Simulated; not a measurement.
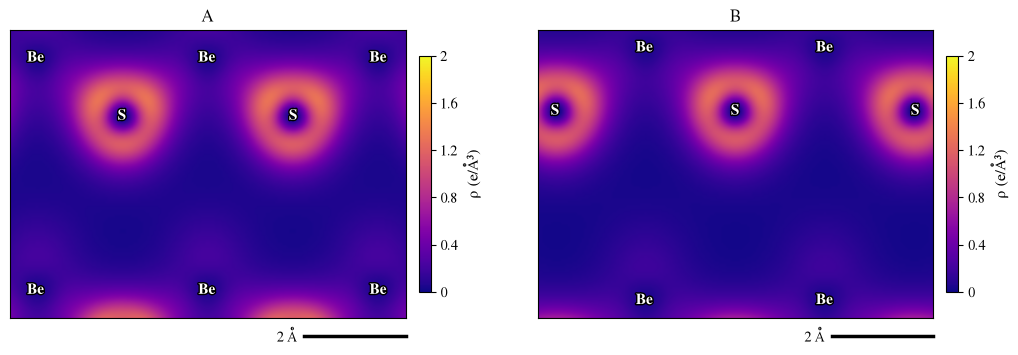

BeS. The valence charge density (pseudo) of two cells that differ in size and shape, on the (11̄0) plane of each (indices in the axes of the calculation cell), at one length scale and on one colour scale; one has 13.1 and the other 15.9 Å³ an atom.

The calculation used DFT PBEsol, scalar-relativistic, plane waves, PAW.

The density is the valence pseudo-density of a PAW calculation; it isn't the true density close to the nuclei.

The larger cell:

```cif
data_structure
_symmetry_space_group_name_H-M 'P 1'
_symmetry_Int_Tables_number 1
_cell_length_a 3.5624
_cell_length_b 3.5337
_cell_length_c 3.5624
_cell_angle_alpha 60.266
_cell_angle_beta 59.467
_cell_angle_gamma 60.266
_cell_volume 31.71
loop_
_atom_site_label
_atom_site_type_symbol
_atom_site_fract_x
_atom_site_fract_y
_atom_site_fract_z
_atom_site_occupancy
Be1 Be 0.00000 0.00000 0.00000 1
S1 S 0.75000 0.75000 0.75000 1
```

The smaller cell: a = 3.387 Å, b = 3.249 Å, c = 3.387 Å, α = 61.34°, β = 57.32°, γ = 61.34°.

Which is the denser cell? Describe the effect of the change.

Answer. Panel A is the smaller cell, by 17 % in volume. From the larger cell to the smaller, the shortest Be–S contact goes from 2.18 to 2.05 Å, and the density at its midpoint from 0.59 to 0.73 e/Å³; the pressure goes from −9 to 8 GPa; the Kohn–Sham gap goes from 3.1 eV to 2.3 eV.

Of two timed runs behind this (PBEsol single point; inputs of 2 atoms), the shorter took 3.5 s of wall time and the longer 3.8 s, on one thread of Arm Neoverse V2. Launch command: `dft run input.yaml --threads 1 --pin off --max-ram 2048MiB --backend cpu --events-out ev --progress --plain --runs-dir out`. The hosts were shared, and the program was a development build.
